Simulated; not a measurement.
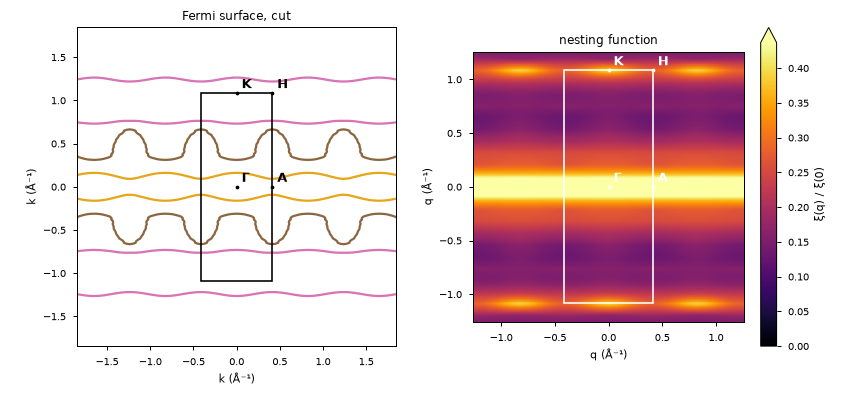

TiI2 (P-3m1): a cut of the Fermi surface and the nesting function ξ(q) = Σ δ(ε_k) δ(ε_k+q) over all sheets (each δ a Gaussian as wide as the level changes between mesh points, at least 0.03 eV; heights depend on it), both in the plane through Γ, A and K.

All numbers here come from DFT LDA, scalar-relativistic, plane waves, PAW; levels and slopes on a dense k mesh at the converged density. No spin polarisation. The levels come from a k mesh of 30×30×12 points. Cell and positions as given, without relaxation (residual pressure −4 GPa, largest force 0.5 eV/Å). The cell comes from a database of computed structures, not from a measurement.

> Where is the strongest nesting away from q = 0?

The highest maximum lies at K, at q = (0.33, 0.33, 0.00) in units of the primitive reciprocal vectors. It reaches 0.40 of the value at q = 0, against a mean of 0.18. A peak of ξ alone doesn't prove an instability there.

No Hubbard term was used and no spin, so a compound that is really a magnetic or Mott insulator can come out metallic. Spin-orbit coupling is left out; with I it can split, shift or remove sheets. A magnetic state wasn't tried and may lie lower. Necks and pockets thinner than about two mesh steps aren't resolved, so separate pockets may in truth be joined.

Time and hardware: the run behind this (3 atoms in its input) took 3.9 min of wall time on one thread of Arm Neoverse N1. Command: `dft run input.yaml --threads 1 --pin off --max-ram 3072MiB --backend cpu --events-out ev --progress --plain --runs-dir out`. The host was shared, and the program was a development build.
